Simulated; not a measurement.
# CoO: geometry relaxation (part 1 of 3)

- system: CoO (slab, 8 atoms in the cell)
- method: DFT PBE, scalar-relativistic, plane waves, PAW, spin-polarised

The structure derives from an entry of the Crystallography Open Database. The input holds or restrains some coordinates. It belongs to a series of runs on one base structure; here: clean slab, lower half held. Figures and captions count atoms from 1; the log counts them from 0 in places.

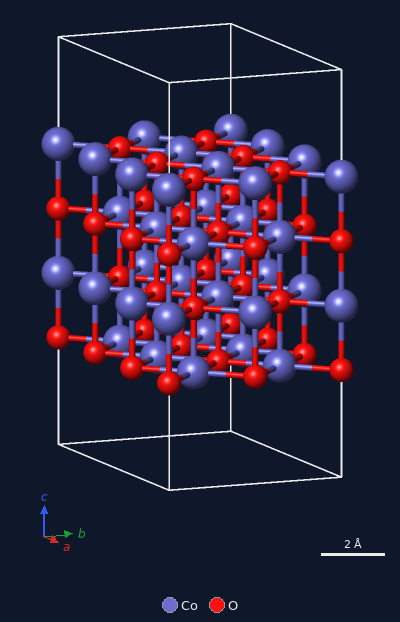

*The structure as given in the input (ball-and-stick view of the 3 × 2 repeat of the cell, with the vacuum cut short, seen slightly off an axis). An atom can appear more than once, as a periodic image.*

Near neighbours in the periodic cell (some may lie outside the picture): Co has 5 O at 2.11 to 2.13 Å; O has 5 Co at 2.11 to 2.13 Å; Co has 6 O at 2.11 to 2.13 Å; O has 6 Co at 2.11 to 2.13 Å.

### Input
```yaml
crystal:
  lattice:
    - [3.0160003058, 0.0, 0.0]
    - [0.0, 3.0160003058, 0.0]
    - [0.0, 0.0, 23.3217498647]
  atoms:
    - { symbol: Co, position: [0.5, 0.5, 0.3644666481], spin: 2.73 }
    - { symbol: O, position: [0.0, 0.0, 0.3644666481], spin: 0.35 }
    - { symbol: Co, position: [0.0, 0.0, 0.454822216], spin: 2.73 }
    - { symbol: O, position: [0.5, 0.5, 0.454822216], spin: 0.35 }
    - { symbol: Co, position: [0.5, 0.5, 0.545177784], spin: 2.73 }
    - { symbol: O, position: [0.0, 0.0, 0.545177784], spin: 0.35 }
    - { symbol: Co, position: [0.0, 0.0, 0.6355333519], spin: 2.73 }
    - { symbol: O, position: [0.5, 0.5, 0.6355333519], spin: 0.35 }
basis:
  ecutwfc: 420
kpoints:
  mp_grid: { grid: [10, 10, 1] }
hamiltonian:
  xc: pbe
scf:
  occupations: { method: gaussian, width: 0.1 }
output:
  forces: true
  eigenvalues: true
  populations: true
  write_density: true
  write_potential: true
  elf: true
  volumetric_format: npy
magnetization:
  spin_polarized: true
relax:
  adjacent_minimum: "off"
  f_tol: 0.03
  max_steps: 70
  constraints: [{ sites: [0, 1, 2, 3] }]
efield:
  axis: 3
  dipole_correction: true
  ramp_width: 0.04
```

Launched with:
```bash
dft run input.yaml --threads 2 --pin off --max-ram 5120MiB --backend cpu --events-out ev --progress --plain --runs-dir out
```

### The program's output
```
Engine: dft, x86_64-unknown-linux-gnu
Pseudopotentials: kind: paw
Pseudopotential: Co, paw, valence charge 17, recommended cutoff 420 eV (normal), Co.paw
Pseudopotential: O, paw, valence charge 6, recommended cutoff 420 eV (normal), O.paw
Functional definition: PBE
  parameter kappa = 0.804
  parameter beta = 0.06672455060314922
  exchange = pbe_x(kappa = kappa, mu = beta*pi^2/3)
  correlation = pbe_c(beta = beta)
Crystal: 8 atoms, lattice volume = 212.141 Å³
Basis set: ecut = 420 eV, 4069 PW (Γ), exchange–correlation on 48×48×320 points (8 copies of the dense FFT grid, shifted against one another)
Bands: 63, of which v1, the nominal top of the filled ones, is band 46 counted from 1 (45 counted from 0)
Symmetry: 8 space group operations
k-points: 21 of 100
Non-local potential: Co, projectors of the file, l = 0: 3, l = 1: 2, l = 2: 3, l = 3: 1
Non-local potential: O, projectors of the file, l = 0: 2, l = 1: 2, l = 2: 1
PAW form: soft (Blöchl's): semilocal exchange-correlation on the pseudo side does not see the compensation charge
PAW one-centre angular grid: Co, 590 points (default); XC on 64 Gauss nodes
PAW one-centre angular grid: O, 110 points (default); XC on 64 Gauss nodes
Initial density: superposition of atomic densities (neutral atoms: chi_scale 0, normalization atom)
Starting moments: Σ|m| = 12.32 μB on 8 of 8 sites
Initial wavefunctions: pseudopotential atomic-orbital guess
Functional: x = pbe(κ = 0.804, μ = 0.2195149727645171), c = pbe(β = 0.06672455060314922)
SCF iter   1: F=—  HF=-22756.573700 eV  |F-HF|=—  |Δ(HF+E_count)|=         —  Δρ=3.02e-2 (↑3.02e-2 ↓2.76e-2)  dr2=4.23e0  dr2_m=7.24e-1  M=12.054 μB ∫|m|=12.071 μB  β_m=1.00  ethr=3.10e-3  p=0.000 e·Å  D=1.46e-13 V/Å  ΔV_dip=-0.00 eV  dr2_dipole=3.72e-7  V_vac-E_F(+/−)=5.57/5.57 eV  ⟨swp⟩=9.0  Hψ=11752  notcnv=0  defer=30
Mixer restart at iter 1: flushing history
efield: sawtooth ramp at fractional position 0.9800 (placed from the atoms, in the widest stretch of the axis that holds none; the zero of the levels goes with the place), width 0.0400; the density the first Hamiltonian is built on has a dipole p = 0.000 e·Å; the dipole correction subtracts the counter field D = 1.46e-13 V/Å, which shifts the + side's vacuum level by -0.00 eV against the − side's; the planar-averaged density in the ramp window peaks in size at 2.1e-5 e/Å³
preconditioner: auto → LDOS  [metal: Δε(μ)=0.006 eV  Ē_g=10.585 eV  σ=0.100 eV  W_gap=0.03  n_scr=52 (ndim 8)  ℏωp=19.7 eV  f_vac=0.585  D(μ)=14.72/eV (n_scr^D=170)]
spin=Collinear: LDOS preconditioning applied to the charge; magnetization (m = ρ↑ − ρ↓) channel mixes plain (no charge-response kernel on spin).
SCF iter   2: F=—  HF=-22761.885988 eV  |F-HF|=—  |Δ(HF+E_count)|=    5.31e0  Δρ=1.48e-2 (↑1.41e-2 ↓1.48e-2)  dr2=1.68e0  dr2_m=1.69e-2  M=11.955 μB ∫|m|=12.018 μB  β_m=0.41  ethr=3.10e-3  p=0.000 e·Å  D=2.41e-7 V/Å  ΔV_dip=-0.00 eV  dr2_dipole=4.28e-10  V_vac-E_F(+/−)=4.98/4.98 eV  ⟨swp⟩=2.0  Hψ=4500  notcnv=0  defer=258
density mixer auto → msr1: a metal under ldos (density of states about μ 3.28 of a free-electron gas's, 52 screened modes)
SCF iter   3: F=—  HF=-22766.463930 eV  |F-HF|=—  |Δ(HF+E_count)|=    4.58e0  Δρ=1.34e-2 (↑1.34e-2 ↓8.13e-3)  dr2=2.59e-1  dr2_m=1.39e-1  M=11.880 μB ∫|m|=11.977 μB  β_m=0.70  ethr=1.83e-3  p=0.000 e·Å  D=1.47e-6 V/Å  ΔV_dip=-0.00 eV  dr2_dipole=1.10e-8  V_vac-E_F(+/−)=4.41/4.41 eV  ⟨swp⟩=2.6  Hψ=4413  notcnv=0  defer=258
SCF iter   4: F=—  HF=-22767.684042 eV  |F-HF|=—  |Δ(HF+E_count)|=         —  Δρ=3.97e-3 (↑2.00e-3 ↓3.97e-3)  dr2=1.31e-2  dr2_m=1.05e-2  M=11.815 μB ∫|m|=11.887 μB  β_m=0.70  ethr=2.82e-4  p=-0.000 e·Å  D=-5.48e-6 V/Å  ΔV_dip=0.00 eV  dr2_dipole=2.26e-8  V_vac-E_F(+/−)=4.04/4.04 eV  ⟨swp⟩=2.5  Hψ=4991  notcnv=0  defer=267
SCF iter   5: F=—  HF=-22767.713867 eV  |F-HF|=—  |Δ(HF+E_count)|=   2.98e-2  Δρ=2.41e-3 (↑4.73e-4 ↓2.41e-3)  dr2=3.15e-3  dr2_m=3.18e-3  M=11.805 μB ∫|m|=11.876 μB  β_m=0.85  ethr=1.42e-5  p=-0.000 e·Å  D=-4.51e-6 V/Å  ΔV_dip=0.00 eV  dr2_dipole=1.34e-8  V_vac-E_F(+/−)=3.95/3.95 eV  ⟨swp⟩=2.6  Hψ=5054  notcnv=0  defer=267
SCF iter   6: F=—  HF=-22767.720598 eV  |F-HF|=—  |Δ(HF+E_count)|=   6.73e-3  Δρ=1.18e-3 (↑4.59e-4 ↓1.18e-3)  dr2=1.23e-3  dr2_m=8.96e-4  M=11.811 μB ∫|m|=11.882 μB  β_m=0.93  ethr=3.43e-6  p=-0.000 e·Å  D=-1.87e-6 V/Å  ΔV_dip=0.00 eV  dr2_dipole=9.75e-11  V_vac-E_F(+/−)=3.86/3.86 eV  ⟨swp⟩=2.0  Hψ=4806  notcnv=0  defer=267
SCF iter   7: F=—  HF=-22767.722157 eV  |F-HF|=—  |Δ(HF+E_count)|=   1.56e-3  Δρ=5.65e-4 (↑4.98e-4 ↓5.65e-4)  dr2=7.72e-4  dr2_m=1.76e-4  M=11.815 μB ∫|m|=11.885 μB  β_m=0.96  ethr=1.34e-6  p=0.000 e·Å  D=9.52e-7 V/Å  ΔV_dip=-0.00 eV  dr2_dipole=9.23e-8  V_vac-E_F(+/−)=3.87/3.87 eV  ⟨swp⟩=2.2  Hψ=4710  notcnv=0  defer=267
SCF iter   8: F=—  HF=-22767.722358 eV  |F-HF|=—  |Δ(HF+E_count)|=   2.01e-4  Δρ=6.85e-4 (↑2.05e-4 ↓6.85e-4)  dr2=8.59e-4  dr2_m=1.57e-4  M=11.818 μB ∫|m|=11.888 μB  β_m=0.81  ethr=8.39e-7  p=0.000 e·Å  D=5.13e-7 V/Å  ΔV_dip=-0.00 eV  dr2_dipole=1.54e-7  V_vac-E_F(+/−)=3.86/3.86 eV  ⟨swp⟩=2.1  Hψ=4752  notcnv=0  defer=267
SCF iter   9: F=—  HF=-22767.722238 eV  |F-HF|=—  |Δ(HF+E_count)|=   1.20e-4  Δρ=1.16e-4 (↑5.92e-5 ↓1.16e-4)  dr2=1.93e-5  dr2_m=1.08e-5  M=11.821 μB ∫|m|=11.890 μB  β_m=0.90  ethr=8.39e-7  p=0.000 e·Å  D=2.19e-6 V/Å  ΔV_dip=-0.00 eV  dr2_dipole=4.48e-10  V_vac-E_F(+/−)=3.87/3.87 eV  ⟨swp⟩=2.3  Hψ=4246  notcnv=0  defer=264
SCF iter  10: F=—  HF=-22767.722250 eV  |F-HF|=—  |Δ(HF+E_count)|=   1.20e-5  Δρ=3.13e-5 (↑3.13e-5 ↓2.92e-5)  dr2=1.76e-6  dr2_m=9.31e-7  M=11.822 μB ∫|m|=11.892 μB  β_m=0.95  ethr=2.10e-8  p=-0.000 e·Å  D=-3.15e-6 V/Å  ΔV_dip=0.00 eV  dr2_dipole=1.10e-9  V_vac-E_F(+/−)=3.87/3.87 eV  ⟨swp⟩=2.5  Hψ=4610  notcnv=0  defer=266
SCF iter  11: F=—  HF=-22767.722251 eV  |F-HF|=—  |Δ(HF+E_count)|=   1.01e-6  Δρ=1.18e-4 (↑1.27e-5 ↓1.18e-4)  dr2=4.71e-5  dr2_m=5.86e-6  M=11.822 μB ∫|m|=11.892 μB  β_m=0.98  ethr=1.91e-9  p=0.000 e·Å  D=4.18e-6 V/Å  ΔV_dip=-0.00 eV  dr2_dipole=2.48e-7  V_vac-E_F(+/−)=3.87/3.87 eV  ⟨swp⟩=2.0  Hψ=4631  notcnv=0  defer=266
SCF iter  12: F=-22767.722250 eV  HF=-22767.722251 eV  |F-HF|=9.78e-7  |Δ(HF+E_count)|=   3.68e-8  Δρ=2.49e-5 (↑5.65e-6 ↓2.49e-5)  dr2=1.27e-6  dr2_m=3.27e-7  M=11.822 μB ∫|m|=11.892 μB  ethr=1.91e-9  p=-0.000 e·Å  D=-4.41e-6 V/Å  ΔV_dip=0.00 eV  dr2_dipole=9.52e-8  V_vac-E_F(+/−)=3.87/3.87 eV  ⟨swp⟩=19.6  Hψ=24634  notcnv=0
SCF 1 converged in 12 iterations: F = -22767.722250 eV  dr2 = 1.27e-6
  greatest PAW one-centre occupation: 1.004 electrons in one spin orbital (limit 2), on the Co atom at site 2 (counted from 0), in its partial waves of l = 1
relax step   1: F+E_penalty+E_count = -22767.72225013 eV  Δ(F+E_penalty+E_count) = +0.000e0 eV  max|allowed force component| = 2.637e-1 eV/Å  Δτ_max = 0.0000 Å  (12 SCF iters, dr2 threshold 2.25e-5 eV, accepted)
Initial density: handed on by an earlier stage of this run
Starting moments: Σ|m| = 12.32 μB on 8 of 8 sites; this step starts from the density that it was given
Initial wavefunctions: those handed on with the density
iter 1 solved again at ethr=1.61e-6 eV; its pass at ethr=3.10e-3 eV (dr2=1.49e-3 eV) is discarded
SCF iter   1: F=—  HF=-22767.726917 eV  |F-HF|=—  |Δ(HF+E_count)|=         —  Δρ=1.76e-3 (↑7.58e-4 ↓1.76e-3)  dr2=1.52e-3  dr2_m=2.37e-3  M=11.829 μB ∫|m|=11.899 μB  β_m=1.00  ethr=1.61e-6  p=-0.000 e·Å  D=-4.51e-6 V/Å  ΔV_dip=0.00 eV  dr2_dipole=3.78e-6  V_vac-E_F(+/−)=3.87/3.87 eV  ⟨swp⟩=2.1  Hψ=7673  notcnv=0  defer=258
efield: sawtooth ramp at fractional position 0.9800 (handed on by an earlier solve), width 0.0400; the density the first Hamiltonian is built on has a dipole p = -0.000 e·Å; the dipole correction subtracts the counter field D = -4.51e-6 V/Å, which shifts the + side's vacuum level by +0.00 eV against the − side's; the planar-averaged density in the ramp window peaks in size at 7.3e-6 e/Å³
preconditioner: auto → LDOS  [metal: Δε(μ)=0.005 eV  Ē_g=10.134 eV  σ=0.100 eV  W_gap=0.03  n_scr=12 (ndim 8)  ℏωp=19.7 eV  f_vac=0.601  D(μ)=15.30/eV (n_scr^D=170)]
spin=Collinear: LDOS preconditioning applied to the charge; magnetization (m = ρ↑ − ρ↓) channel mixes plain (no charge-response kernel on spin).
SCF iter   2: F=—  HF=-22767.728204 eV  |F-HF|=—  |Δ(HF+E_count)|=   1.29e-3  Δρ=6.15e-4 (↑5.05e-4 ↓6.15e-4)  dr2=6.68e-4  dr2_m=1.77e-5  M=11.829 μB ∫|m|=11.900 μB  β_m=0.33  ethr=1.61e-6  p=-0.001 e·Å  D=-7.77e-4 V/Å  ΔV_dip=0.02 eV  dr2_dipole=5.82e-6  V_vac-E_F(+/−)=3.89/3.87 eV  ⟨swp⟩=2.4  Hψ=4481  notcnv=0  defer=262
density mixer auto → msr1: a metal under ldos (density of states about μ 3.07 of a free-electron gas's, 52 screened modes)
SCF iter   3: F=—  HF=-22767.728267 eV  |F-HF|=—  |Δ(HF+E_count)|=   6.31e-5  Δρ=4.09e-4 (↑4.09e-4 ↓3.55e-4)  dr2=2.46e-4  dr2_m=3.52e-5  M=11.828 μB ∫|m|=11.899 μB  β_m=0.66  ethr=7.26e-7  p=-0.001 e·Å  D=-1.24e-3 V/Å  ΔV_dip=0.03 eV  dr2_dipole=1.78e-6  V_vac-E_F(+/−)=3.90/3.87 eV  ⟨swp⟩=1.2  Hψ=2654  notcnv=0  defer=266
SCF iter   4: F=—  HF=-22767.728432 eV  |F-HF|=—  |Δ(HF+E_count)|=   1.65e-4  Δρ=1.52e-4 (↑4.01e-5 ↓1.52e-4)  dr2=1.03e-5  dr2_m=1.40e-5  M=11.827 μB ∫|m|=11.898 μB  β_m=0.83  ethr=2.68e-7  p=-0.002 e·Å  D=-1.74e-3 V/Å  ΔV_dip=0.04 eV  dr2_dipole=1.75e-7  V_vac-E_F(+/−)=3.91/3.87 eV  ⟨swp⟩=2.0  Hψ=4371  notcnv=0  defer=266
SCF iter   5: F=—  HF=-22767.728468 eV  |F-HF|=—  |Δ(HF+E_count)|=   3.59e-5  Δρ=8.56e-5 (↑6.11e-5 ↓8.56e-5)  dr2=1.59e-5  dr2_m=3.24e-6  M=11.826 μB ∫|m|=11.897 μB  β_m=0.80  ethr=1.12e-8  p=-0.002 e·Å  D=-2.04e-3 V/Å  ΔV_dip=0.05 eV  dr2_dipole=5.14e-9  V_vac-E_F(+/−)=3.92/3.87 eV  ⟨swp⟩=3.0  Hψ=5351  notcnv=0  defer=264
SCF iter   6: F=—  HF=-22767.728468 eV  |F-HF|=—  |Δ(HF+E_count)|=   3.22e-8  Δρ=3.49e-5 (↑1.38e-5 ↓3.49e-5)  dr2=8.82e-7  dr2_m=6.65e-7  M=11.826 μB ∫|m|=11.897 μB  β_m=0.89  ethr=1.12e-8  p=-0.002 e·Å  D=-1.85e-3 V/Å  ΔV_dip=0.04 eV  dr2_dipole=2.32e-10  V_vac-E_F(+/−)=3.91/3.87 eV  ⟨swp⟩=2.0  Hψ=4537  notcnv=0  defer=266
SCF iter   7: F=—  HF=-22767.728470 eV  |F-HF|=—  |Δ(HF+E_count)|=   2.14e-6  Δρ=1.26e-5 (↑1.05e-5 ↓1.26e-5)  dr2=2.67e-7  dr2_m=2.03e-7  M=11.826 μB ∫|m|=11.897 μB  β_m=0.87  ethr=9.59e-10  p=-0.002 e·Å  D=-1.82e-3 V/Å  ΔV_dip=0.04 eV  dr2_dipole=1.22e-8  V_vac-E_F(+/−)=3.91/3.87 eV  ⟨swp⟩=3.0  Hψ=5231  notcnv=0  defer=259
SCF iter   8: F=—  HF=-22767.728470 eV  |F-HF|=—  |Δ(HF+E_count)|=   2.59e-7  Δρ=8.36e-6 (↑8.36e-6 ↓6.53e-6)  dr2=7.69e-8  dr2_m=7.09e-8  M=11.826 μB ∫|m|=11.897 μB  β_m=0.93  ethr=2.91e-10  p=-0.002 e·Å  D=-1.83e-3 V/Å  ΔV_dip=0.04 eV  dr2_dipole=2.64e-9  V_vac-E_F(+/−)=3.91/3.87 eV  ⟨swp⟩=2.4  Hψ=4588  notcnv=0  defer=255
SCF iter   9: F=—  HF=-22767.728470 eV  |F-HF|=—  |Δ(HF+E_count)|=   1.60e-7  Δρ=2.90e-5 (↑4.90e-6 ↓2.90e-5)  dr2=4.46e-6  dr2_m=3.10e-7  M=11.826 μB ∫|m|=11.897 μB  β_m=0.88  ethr=8.36e-11  p=-0.002 e·Å  D=-1.82e-3 V/Å  ΔV_dip=0.04 eV  dr2_dipole=9.94e-7  V_vac-E_F(+/−)=3.91/3.87 eV  ⟨swp⟩=2.8  Hψ=5147  notcnv=0  defer=255
SCF iter  10: F=-22767.728470 eV  HF=-22767.728470 eV  |F-HF|=6.65e-8  |Δ(HF+E_count)|=   2.53e-8  Δρ=4.93e-6 (↑1.10e-6 ↓4.93e-6)  dr2=8.21e-8  dr2_m=1.14e-8  M=11.826 μB ∫|m|=11.897 μB  ethr=8.36e-11  p=-0.002 e·Å  D=-1.82e-3 V/Å  ΔV_dip=0.04 eV  dr2_dipole=2.04e-8  V_vac-E_F(+/−)=3.91/3.87 eV  ⟨swp⟩=15.9  Hψ=20889  notcnv=0
SCF 2 converged in 10 iterations: F = -22767.728470 eV  dr2 = 8.21e-8
  greatest PAW one-centre occupation: 1.004 electrons in one spin orbital (limit 2), on the Co atom at site 4 (counted from 0), in its partial waves of l = 1
relax step   2: F+E_penalty+E_count = -22767.72847034 eV  Δ(F+E_penalty+E_count) = -6.220e-3 eV  max|allowed force component| = 2.346e-1 eV/Å  Δτ_max = 0.0132 Å  (10 SCF iters, dr2 threshold 4.35e-6 eV, accepted)
[... from here on the SCF iterations and repeated set-up lines of each step are left out, up to the last step ...]
SCF 3 converged in 13 iterations: F = -22767.748040 eV  dr2 = 7.94e-7
relax step   3: F+E_penalty+E_count = -22767.74804002 eV  Δ(F+E_penalty+E_count) = -1.957e-2 eV  max|allowed force component| = 5.123e-1 eV/Å  Δτ_max = 0.1369 Å  (13 SCF iters, dr2 threshold 3.44e-6 eV, accepted)
SCF 4 converged in 11 iterations: F = -22767.764653 eV  dr2 = 2.50e-5
relax step   4: F+E_penalty+E_count = -22767.76465296 eV  Δ(F+E_penalty+E_count) = -1.661e-2 eV  max|allowed force component| = 2.516e-1 eV/Å  Δτ_max = 0.1221 Å  (11 SCF iters, dr2 threshold 1.00e-4 eV, accepted)
SCF 5 converged in 9 iterations: F = -22767.769757 eV  dr2 = 6.87e-6
relax step   5: F+E_penalty+E_count = -22767.76975724 eV  Δ(F+E_penalty+E_count) = -5.104e-3 eV  max|allowed force component| = 4.369e-2 eV/Å  Δτ_max = 0.0410 Å  (9 SCF iters, dr2 threshold 1.53e-5 eV, accepted)
SCF 6 converged in 11 iterations: F = -22767.769932 eV  dr2 = 3.96e-8
relax step   6: F+E_penalty+E_count = -22767.76993210 eV  Δ(F+E_penalty+E_count) = -1.749e-4 eV  max|allowed force component| = 3.364e-2 eV/Å  Δτ_max = 0.0115 Å  (11 SCF iters, accepted)
```

Run time: a run of the PBE relaxation behind this (8 atoms in its input) took 8.7 min of wall time on 2 threads of Intel Xeon at 2.5 GHz (Skylake/Cascade Lake), with a peak memory of 0.8 GiB. The host was shared with other jobs. The program was a development build.
